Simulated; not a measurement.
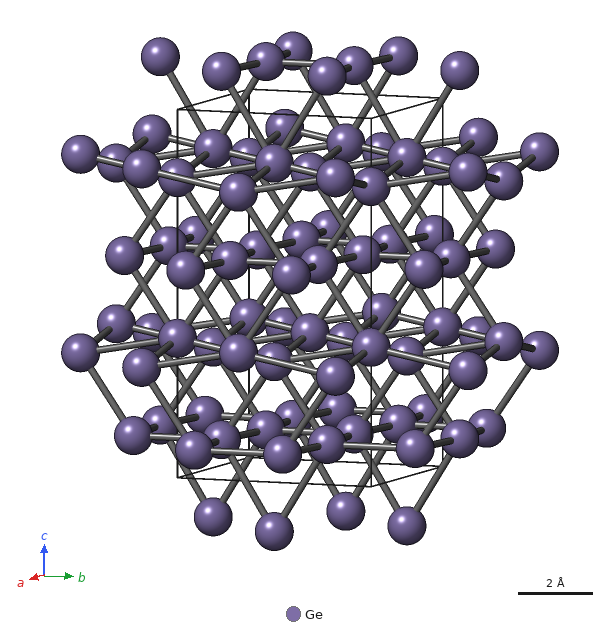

This ball-and-stick model is shown slightly off an axis. The conventional unit cell is outlined; an atom on or near a face, edge or corner is repeated at each equivalent position. The bonded neighbours beyond the faces are included.

The cell is given by a = 5.224 Å, b = 5.702 Å, c = 10.123 Å, α = 90.00°, β = 90.00°, γ = 90.00°.

A stick is drawn for Ge–Ge up to 2.93 Å (cut-off distances).

The composition is Ge.

> Which Bravais lattice does it have?

Base-centred orthorhombic.

> Space group?

Cmm2 (No. 35).

> Give the coordination number of each element.

The sticks give these coordination numbers: Ge 5 to 6 (mean 5.5).

Provenance: a structure listed in the Materials Project. The crystal was then opened or pressed together across a cut. It went into a calculation with the program.

Run time: the PBEsol single point behind this (8 atoms in its input) took 55 s on 2 threads of Arm Neoverse V2, with a peak memory of 1.1 GiB. The host was shared, so the time is rough. The program was a development build.
